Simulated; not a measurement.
## What a change does: single-point calculation on In4Ga11N16

System: In4Ga11N16 (defect cell, 31 atoms in the cell, total charge −1).
Method of run 1: DFT PBE, scalar-relativistic, plane waves, PAW, spin-polarised.

The structure derives from a Materials Project entry. Text and figures count atoms from 1; the logs count them from 0 in places.

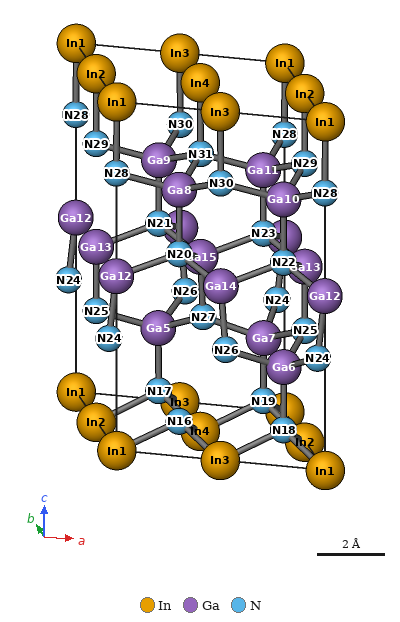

Figure 1. The structure (ball-and-stick view of the cell of the calculation, seen slightly off an axis; atoms are numbered from 1 in the order of the input). An atom can appear more than once, as a periodic image.

**The input, run 1**
```yaml
crystal:
  lattice:
    - [6.611212, 0.0, 0.0]
    - [-3.305606, 5.725478, 0.0]
    - [0.0, 0.0, 10.825164]
  atoms:
    - { symbol: In, position: [0.0021528018, 0.0013646878, 0.9986140607] }
    - { symbol: In, position: [-0.0001197242, 0.5002631176, 0.9957856051] }
    - { symbol: In, position: [0.4985591426, 0.0015692765, 0.998719302] }
    - { symbol: In, position: [0.4987205012, 0.4979118418, 0.9985940274] }
    - { symbol: Ga, position: [0.3296790589, 0.6652591174, 0.2572465448] }
    - { symbol: Ga, position: [0.8351830289, 0.1705550849, 0.2573066102] }
    - { symbol: Ga, position: [0.8350605344, 0.6650667655, 0.2572342919] }
    - { symbol: Ga, position: [0.3332807136, 0.1670456638, 0.7378722441] }
    - { symbol: Ga, position: [0.3334647327, 0.6671338141, 0.7384619706] }
    - { symbol: Ga, position: [0.8331008358, 0.1667467951, 0.7384883345] }
    - { symbol: Ga, position: [0.8331373322, 0.6670863637, 0.7384873912] }
    - { symbol: Ga, position: [-0.0011868849, -0.0002895468, 0.4989893176] }
    - { symbol: Ga, position: [-6.47217e-05, 0.5003280047, 0.4992363994] }
    - { symbol: Ga, position: [0.500454992, -0.0002369398, 0.4989673675] }
    - { symbol: Ga, position: [0.5004698977, 0.5014444211, 0.4988889769] }
    - { symbol: "N", position: [0.3330822998, 0.1669750527, 0.0737857638], spin: 0.22 }
    - { symbol: "N", position: [0.3320767907, 0.6663517733, 0.0777050538] }
    - { symbol: "N", position: [0.8337395147, 0.1680403362, 0.0777020822] }
    - { symbol: "N", position: [0.8337569491, 0.6663127257, 0.0777138992] }
    - { symbol: "N", position: [0.3332816073, 0.1670533812, 0.554341694] }
    - { symbol: "N", position: [0.3317543156, 0.666294672, 0.557621485] }
    - { symbol: "N", position: [0.8339629147, 0.168411089, 0.5575845877] }
    - { symbol: "N", position: [0.8340501571, 0.6662682787, 0.5576458206] }
    - { symbol: "N", position: [-0.0398569691, -0.0196159079, 0.3215924941], spin: 0.51 }
    - { symbol: "N", position: [-6.06116e-05, 0.5003023503, 0.3162170008] }
    - { symbol: "N", position: [0.519921848, -0.0194693126, 0.3215822526], spin: 0.51 }
    - { symbol: "N", position: [0.5201403454, 0.5407698539, 0.3216519685], spin: 0.51 }
    - { symbol: "N", position: [-0.0007962204, -1.87558e-05, 0.7946217789] }
    - { symbol: "N", position: [-9.44373e-05, 0.5003015588, 0.7952347759] }
    - { symbol: "N", position: [0.5002677022, -8.2044e-06, 0.7946522723] }
    - { symbol: "N", position: [0.5002663579, 0.5010697322, 0.7946517391] }
magnetization:
  spin_polarized: true
total_charge: -1
basis:
  ecutwfc: 420
  fft_grid_basis: typed
kpoints:
  mp_grid: { grid: [3, 3, 1] }
hamiltonian:
  xc: pbe
  pseudopotentials: { kind: paw }
scf:
  occupations: { method: gaussian, width: 0.05 }
output:
  forces: true
  stress: false
  eigenvalues: true
  bader: true
  write_density: true
  volumetric_format: npy
  populations: true
```

Launched with:
```bash
dft run input.yaml --threads 4 --pin off --max-ram 10240MiB --backend cpu --events-out ev --progress --plain --runs-dir out
```

Hardware: 4 threads of Arm Neoverse V1, 24 GiB of memory available, shared host.

**Output, shortened to warnings, some set-up lines, iterations and results (run 1)**
```
Basis set: ecut = 420 eV, 8005 PW (Γ), exchange–correlation on 90×90×150 points (8 copies of the dense FFT grid, shifted against one another)
Symmetry: 1 space group operations
k-points: 5 of 9 (time reversal used)
Initial density: superposition of atomic densities (chi_scale 0.1, normalization cell, long waves kept (reshape's long-wave potential 0.65 eV rms))
[...]
SCF iter   1: F=—  HF=-70149.106320 eV  |F-HF|=—  |Δ(HF+E_count)|=         —  Δρ=4.44e-2 (↑4.21e-2 ↓4.44e-2)  dr2=3.49e1  dr2_m=4.24e-1  M=1.979 μB ∫|m|=2.135 μB  β_m=0.30  …
SCF iter   2: F=—  HF=-70143.886173 eV  |F-HF|=—  |Δ(HF+E_count)|=    5.22e0  Δρ=2.81e-2 (↑2.65e-2 ↓2.81e-2)  dr2=1.41e1  dr2_m=2.46e-1  M=2.000 μB ∫|m|=2.173 μB  β_m=0.30  …
SCF iter   3: F=—  HF=-70141.187104 eV  |F-HF|=—  |Δ(HF+E_count)|=    2.70e0  Δρ=1.40e-2 (↑1.32e-2 ↓1.40e-2)  dr2=2.66e0  dr2_m=1.23e-1  M=2.000 μB ∫|m|=2.166 μB  β_m=0.30  …
SCF iter   4: F=—  HF=-70140.812173 eV  |F-HF|=—  |Δ(HF+E_count)|=   3.75e-1  Δρ=5.67e-3 (↑5.67e-3 ↓4.85e-3)  dr2=2.12e-1  dr2_m=5.03e-2  M=1.988 μB ∫|m|=2.144 μB  β_m=1.00  …
SCF iter   5: F=—  HF=-70140.864291 eV  |F-HF|=—  |Δ(HF+E_count)|=   5.21e-2  Δρ=2.77e-3 (↑2.69e-3 ↓2.77e-3)  dr2=9.85e-2  dr2_m=8.12e-3  M=2.000 μB ∫|m|=2.188 μB  β_m=0.30  …
[... 6 lines ...]
SCF iter  12: F=—  HF=-70140.909405 eV  |F-HF|=—  |Δ(HF+E_count)|=   3.54e-4  Δρ=2.44e-5 (↑2.23e-5 ↓2.44e-5)  dr2=8.93e-6  dr2_m=6.96e-7  M=2.000 μB ∫|m|=2.197 μB  β_m=0.85  …
SCF iter  13: F=—  HF=-70140.909410 eV  |F-HF|=—  |Δ(HF+E_count)|=   5.17e-6  Δρ=1.51e-5 (↑1.10e-5 ↓1.51e-5)  dr2=2.80e-6  dr2_m=1.47e-7  M=2.000 μB ∫|m|=2.197 μB  β_m=0.75  …
SCF iter  14: F=—  HF=-70140.909410 eV  |F-HF|=—  |Δ(HF+E_count)|=   3.22e-7  Δρ=5.30e-6 (↑4.16e-6 ↓5.30e-6)  dr2=3.51e-7  dr2_m=2.99e-8  M=2.000 μB ∫|m|=2.197 μB  β_m=0.81  …
SCF iter  15: F=-70140.909410 eV  HF=-70140.909410 eV  |F-HF|=1.08e-8  |Δ(HF+E_count)|=   2.20e-7  Δρ=1.96e-6 (↑1.84e-6 ↓1.96e-6)  dr2=6.28e-8  dr2_m=2.13e-9  M=2.000 μB …
SCF 1 converged in 15 iterations: F = -70140.909410 eV  dr2 = 6.28e-8
SCF converged after 15 iterations
Magnetization: 2.0000 μB (139.0000 up, 137.0000 down)
Absolute magnetization: 2.1957 μB (∫|ρ↑−ρ↓|, with the PAW one-centre terms)
Spin contamination: 0.0133 ħ² per cell (⟨S²⟩ above its minimum at these occupations)
Per-site moments (μB) at R_I (Å): [(0.0011529972151921924, 0.8506089254089155), (-0.00020757539265487857, 0.8656209585273019), (0.0011510281270586877, 0.8503217449952137), (0.0011553832221171722, 0.8506601290502103), (0.00028275274303996565, 0.801741061591759), (0.00029380003545720237, …
Free energy (F): -70140.909410 eV
Harris-Foulkes:  -70140.909410 eV  (|F-HF|=1.08e-8)
Internal energy: -70140.909361 eV  (E = F + TS)
E sigma→0 (E₀):  -70140.909386 eV
Entropy (-TS):   -0.000049 eV (-0.002 meV/atom)
Fermi energy:    9.235360 eV
--- Per-component energies (eV) ---
  E_band       = -339.997672
  E_kinetic    = 4334.749975
  E_local      = -29080.981842  (includes V_loc(G=0)·N_el)
  E_nonlocal   = 6929.020003
  E_hartree    = 12934.683223
  E_xc         = -2575.055574
  E_vxc        = -2250.494988  (∫ρ·V_xc dr)
  E_paw        = -40593.069110  (= ΣΔE_a)
  E_vpaw       = -6141.661794  (= ΣTr[D̂ρ^β])
  E_aug_tail   = 0.000667  (compensation charges beyond the density's cutoff)
  E_ewald      = -22090.256704
  E_smearing   = -0.000049  (= −TS)
  E_closure    = 0.000000  (closes the sum)
  E_deformation_potential = -16.413861  (in the stress; not in F)
  Σ components = -70140.909410   (vs F -70140.909410, Δ=0.00e0)
--- Forces (eV/Å), atoms counted from 1 ---
  atom   1  In     0.31126770     0.18685474     0.33665501
[...]
```

For run 2 the input was changed thus:
```diff
-total_charge: -1
```

How does run 2 compare with run 1?

The total energies belong to different systems, so their difference says nothing on which is more stable or more accurate. The gap of 0.23 eV on the mesh closes. The net moment of the cell goes from 2.00 to 2.58 μB. The largest force goes from 0.498 to 0.041 eV/Å. A charged cell is computed with a uniform neutralising background, so its energy and pressure depend on the cell and aren't those of a real crystal. The SCF takes 19 iterations against 15.

**Output, shortened to warnings, some set-up lines, iterations and results (run 2)**
```
Basis set: ecut = 420 eV, 8005 PW (Γ), exchange–correlation on 90×90×150 points (8 copies of the dense FFT grid, shifted against one another)
Symmetry: 1 space group operations
k-points: 5 of 9 (time reversal used)
Initial density: superposition of atomic densities (chi_scale 0.1, normalization cell, long waves kept (reshape's long-wave potential 0.65 eV rms))
[...]
SCF iter   1: F=—  HF=-70159.395086 eV  |F-HF|=—  |Δ(HF+E_count)|=         —  Δρ=4.83e-2 (↑4.52e-2 ↓4.83e-2)  dr2=4.14e1  dr2_m=1.31e-1  M=1.000 μB ∫|m|=1.249 μB  β_m=0.30  …
SCF iter   2: F=—  HF=-70151.859114 eV  |F-HF|=—  |Δ(HF+E_count)|=    7.54e0  Δρ=2.77e-2 (↑2.52e-2 ↓2.77e-2)  dr2=1.20e1  dr2_m=8.21e-2  M=1.144 μB ∫|m|=1.360 μB  β_m=0.30  …
SCF iter   3: F=—  HF=-70150.277604 eV  |F-HF|=—  |Δ(HF+E_count)|=    1.58e0  Δρ=2.48e-2 (↑2.06e-2 ↓2.48e-2)  dr2=1.14e1  dr2_m=1.90e-1  M=1.889 μB ∫|m|=2.023 μB  β_m=0.30  …
SCF iter   4: F=—  HF=-70149.711006 eV  |F-HF|=—  |Δ(HF+E_count)|=   5.67e-1  Δρ=1.31e-2 (↑1.21e-2 ↓1.31e-2)  dr2=1.71e0  dr2_m=1.04e-1  M=1.740 μB ∫|m|=1.852 μB  β_m=0.38  …
SCF iter   5: F=—  HF=-70149.632167 eV  |F-HF|=—  |Δ(HF+E_count)|=   7.88e-2  Δρ=8.27e-3 (↑6.31e-3 ↓8.27e-3)  dr2=1.21e0  dr2_m=2.23e-2  M=1.776 μB ∫|m|=1.931 μB  β_m=0.54  …
[... 10 lines ...]
SCF iter  16: F=—  HF=-70149.723626 eV  |F-HF|=—  |Δ(HF+E_count)|=   2.59e-6  Δρ=8.19e-6 (↑7.67e-6 ↓8.19e-6)  dr2=3.22e-6  dr2_m=8.71e-8  M=2.577 μB ∫|m|=2.809 μB  β_m=0.88  …
SCF iter  17: F=—  HF=-70149.723626 eV  |F-HF|=—  |Δ(HF+E_count)|=   1.43e-7  Δρ=7.69e-6 (↑4.04e-6 ↓7.69e-6)  dr2=1.26e-6  dr2_m=5.46e-8  M=2.577 μB ∫|m|=2.809 μB  β_m=0.94  …
SCF iter  18: F=—  HF=-70149.723626 eV  |F-HF|=—  |Δ(HF+E_count)|=   2.10e-9  Δρ=4.56e-6 (↑4.56e-6 ↓3.69e-6)  dr2=4.32e-7  dr2_m=9.92e-9  M=2.577 μB ∫|m|=2.810 μB  β_m=0.83  …
SCF iter  19: F=-70149.723625 eV  HF=-70149.723626 eV  |F-HF|=3.34e-8  |Δ(HF+E_count)|=   6.90e-8  Δρ=1.20e-6 (↑1.18e-6 ↓1.20e-6)  dr2=5.19e-8  dr2_m=5.83e-10  M=2.577 μB …
SCF 1 converged in 19 iterations: F = -70149.723625 eV  dr2 = 5.19e-8
SCF converged after 19 iterations
Magnetization: 2.5769 μB (138.7885 up, 136.2115 down)
Absolute magnetization: 2.8090 μB (∫|ρ↑−ρ↓|, with the PAW one-centre terms)
Spin contamination: 0.0166 ħ² per cell (⟨S²⟩ above its minimum at these occupations)
Per-site moments (μB) at R_I (Å): [(0.003877246634872788, 0.8506089254089155), (0.0005656199369994406, 0.8656209585273019), (0.003877009917393668, 0.8503217449952137), (0.003878331695824446, 0.8506601290502103), (0.0007289375262871612, 0.801741061591759), (0.0007368673452966425, …
Free energy (F): -70149.723625 eV
Harris-Foulkes:  -70149.723626 eV  (|F-HF|=3.34e-8)
Internal energy: -70149.714409 eV  (E = F + TS)
E sigma→0 (E₀):  -70149.719017 eV
Entropy (-TS):   -0.009217 eV (-0.297 meV/atom)
Fermi energy:    8.632515 eV
--- Per-component energies (eV) ---
  E_band       = -347.828667
  E_kinetic    = 4317.476343
  E_local      = -29080.258455  (includes V_loc(G=0)·N_el)
  E_nonlocal   = 6926.460491
  E_hartree    = 12932.882648
  E_xc         = -2563.869512
  E_vxc        = -2235.933382  (∫ρ·V_xc dr)
  E_paw        = -40592.149879  (= ΣΔE_a)
  E_vpaw       = -6141.336428  (= ΣTr[D̂ρ^β])
  E_aug_tail   = 0.000659  (compensation charges beyond the density's cutoff)
  E_ewald      = -22090.256704
  E_smearing   = -0.009217  (= −TS)
  E_closure    = -0.000000  (closes the sum)
  Σ components = -70149.723625   (vs F -70149.723625, Δ=0.00e0)
--- Forces (eV/Å), atoms counted from 1 ---
  atom   1  In    -0.00153027     0.00567047     0.01462626
  atom   2  In     0.00326680    -0.00360819     0.01207870
[...]
```

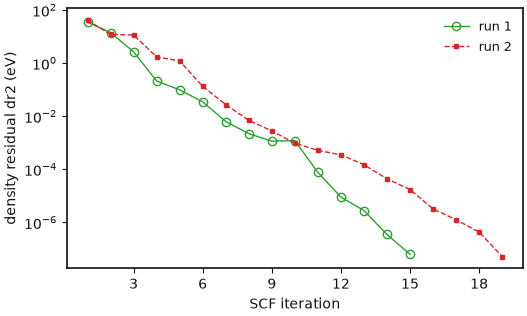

Figure 2. Convergence of the two runs: density residual dr2 against the SCF iteration. Run 1 takes 15 iterations in all, and run 2 takes 19.

**The two runs side by side**

| quantity | run 1 | run 2 |
| --- | --- | --- |
| outcome | converged | converged |
| free energy per atom (eV) | −2262.6100 | −2262.8943 |
| gap on the mesh (eV) | 0.23 | 0.00 |
| net moment of the cell (μB) | 2.00 | 2.58 |
| absolute moment of the cell (μB) | 2.20 | 2.81 |
| largest force (eV/Å) | 0.498 | 0.041 |
| SCF iterations | 15 | 19 |
| irreducible k-points | 5 | 5 |
| plane waves at Γ | 8005 | 8005 |
| wall time (shared host) | 2.5 min | 2.6 min |

For both runs: The k-point mesh may be coarse for a cell of this size, so the results may not be converged. For run 1: The cell is charged and computed with a neutralising background, so its energy and pressure depend on the cell and aren't those of a real crystal. The mesh needn't hold the band edges, so the true gap of this method can differ.
